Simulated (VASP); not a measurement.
## Energy of LaTe along an even scaling of the cell

System: LaTe (Fm-3m, 2 atoms in the cell).
Method: Kohn-Sham DFT of a periodic cell, PBE, VASP PAW PBE potentials, recommended, no spin polarisation (VASP 6.6.1).

The 7 runs differ only in the geometry, by an even scaling of the cell at fixed fractional positions. The structure derives from an entry of the Crystallography Open Database.

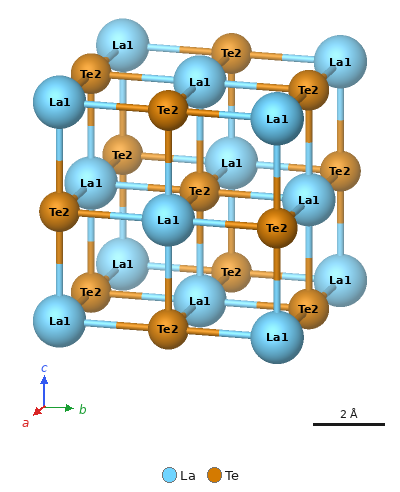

Figure 1. The structure of run 4 (ball-and-stick view of the cell 4 times as large as that of the calculation, set on its symmetry axes, seen slightly off an axis; atoms are numbered from 1 in the order of the input).

### INCAR of run 4
```
SYSTEM = LaTe
PREC = Accurate
ENCUT = 520
EDIFF = 1E-7
ISMEAR = -1
SIGMA = 0.05
LREAL = .FALSE.
LASPH = .TRUE.
NELM = 60
ALGO = Normal
ISIF = 2
LWAVE = .FALSE.
LCHARG = .TRUE.
GGA = PE
LELF = .TRUE.
LVHAR = .TRUE.
NBANDS = 16
```

### KPOINTS of run 4
```
regular mesh
0
G
  7 7 7
  0 0 0
```

### POSCAR of run 4
```
LaTe
1.0
    0.0000000000      3.2180000000      3.2180000000
    3.2180000000      0.0000000000      3.2180000000
    3.2180000000      3.2180000000      0.0000000000
La Te
1 1
Direct
    0.0000000000      0.0000000000      0.0000000000
    0.5000000000      0.5000000000      0.5000000000
```

Command:
```bash
cat potpaw_PBE.64/La/POTCAR potpaw_PBE.64/Te/POTCAR > POTCAR
mpirun -np 1 vasp_std > vasp.out
```

Run 2 has the same physical settings and fractional positions; its lattice vectors (Å) are:
```
   0.000000    3.174508    3.174508
   3.174508    0.000000    3.174508
   3.174508    3.174508    0.000000
```

### Results, with one run withheld

| run | volume per atom (Å³) | free energy per atom, from the lowest run given (meV) | pressure (GPa) |
| --- | --- | --- | --- |
| 1 | 31.325 | 45.15 | 5.63 |
| 2 | 31.991 | ? | ? |
| 3 | 32.658 | 11.26 | 2.61 |
| 4 | 33.324 | 3.10 | 1.32 |
| 5 | 33.991 | 0.00 | 0.17 |
| 6 | 34.657 | 1.45 | −0.86 |
| 7 | 35.324 | 6.96 | −1.79 |

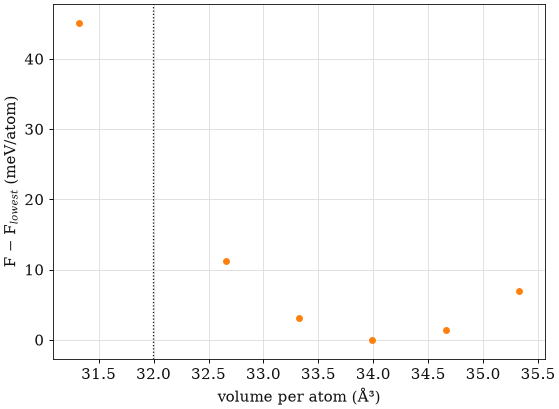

Figure 2. Free energy per atom of the runs given; the dotted line marks run 2.

What should run 2 give?

A cubic polynomial in V^(−2/3) (the Birch–Murnaghan form), fitted to the 6 runs given, misses them by at most 0.01 meV per atom. With x = V^(−2/3) − 0.09622 Å⁻², it reads F = 1.7883 + 3283.6 x + 1.4645e+06 x² + 4.1316e+06 x³ (meV per atom). At run 2 it gives 25.07 meV per atom, and the run itself gives 25.06. The slope of the fit gives a pressure −dF/dV of 4.05 GPa there, and the run prints 4.04 GPa. The fit has its minimum at 34.101 Å³ per atom, where V d²F/dV² gives 54.8 GPa: the bulk modulus at this level, since symmetry fixes the shape and the positions.

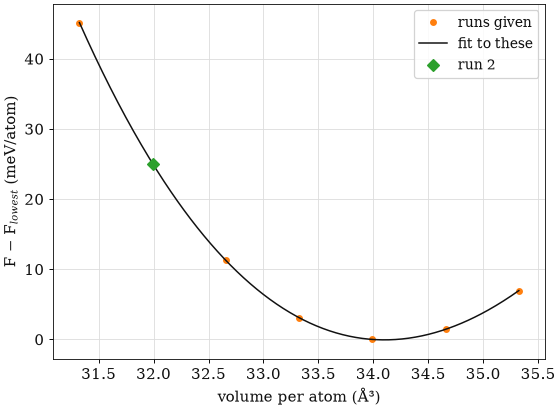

Figure 3. The fit and the withheld run.

### OSZICAR and lines of OUTCAR (run 2)
```
N       E                     dE             d eps       ncg     rms          rms(c)
DAV:   1     0.137652759607E+03    0.13765E+03   -0.56582E+03   648   0.125E+03
DAV:   2     0.529761697702E+01   -0.13236E+03   -0.11891E+03   776   0.193E+02
DAV:   3    -0.102597935364E+02   -0.15557E+02   -0.15098E+02   904   0.975E+01
DAV:   4    -0.111608623147E+02   -0.90107E+00   -0.89246E+00  1136   0.198E+01
DAV:   5    -0.111911168902E+02   -0.30255E-01   -0.30217E-01   816   0.298E+00    0.395E+00
DAV:   6    -0.111522606079E+02    0.38856E-01   -0.14552E-01  1144   0.362E+00    0.259E+00
DAV:   7    -0.111586102318E+02   -0.63496E-02   -0.69812E-02   952   0.190E+00    0.815E-01
DAV:   8    -0.111635234646E+02   -0.49132E-02   -0.16136E-02  1240   0.925E-01    0.214E-01
DAV:   9    -0.111633741213E+02    0.14934E-03   -0.20127E-03  1064   0.334E-01    0.915E-02
DAV:  10    -0.111633459921E+02    0.28129E-04   -0.12799E-04  1056   0.951E-02    0.361E-02
DAV:  11    -0.111633436382E+02    0.23538E-05   -0.46000E-05  1032   0.510E-02    0.120E-02
DAV:  12    -0.111633421590E+02    0.14792E-05   -0.89510E-06  1040   0.320E-02    0.220E-03
DAV:  13    -0.111633422792E+02   -0.12019E-06   -0.55773E-07  1104   0.539E-03    0.106E-03
DAV:  14    -0.111633422610E+02    0.18215E-07   -0.30565E-08   640   0.123E-03
   1 F= -.11163342E+02 E0= -.11156938E+02  d E =-.128093E-01
[... from OUTCAR:]
  free energy    TOTEN  =       -11.16334226 eV
  energy without entropy =      -11.15053293  energy(sigma->0) =      -11.15693760
 E-fermi :   8.8444     XC(G=0):  -9.7244     alpha+bet :-14.4801
  free  energy   TOTEN  =       -11.1633422610 eV
  energy  without entropy=      -11.1505329348  energy(sigma->0) =      -11.15693760
```

Wall time of the runs with 2 atoms in the input: PBE equation of state (6 runs), 12 to 17 s each; PBE single point, 14 s. They ran on one MPI rank of Intel Xeon 6975P-C (Granite Rapids). The times give a sense of scale, and aren't a controlled comparison. The hosts were shared with other jobs.
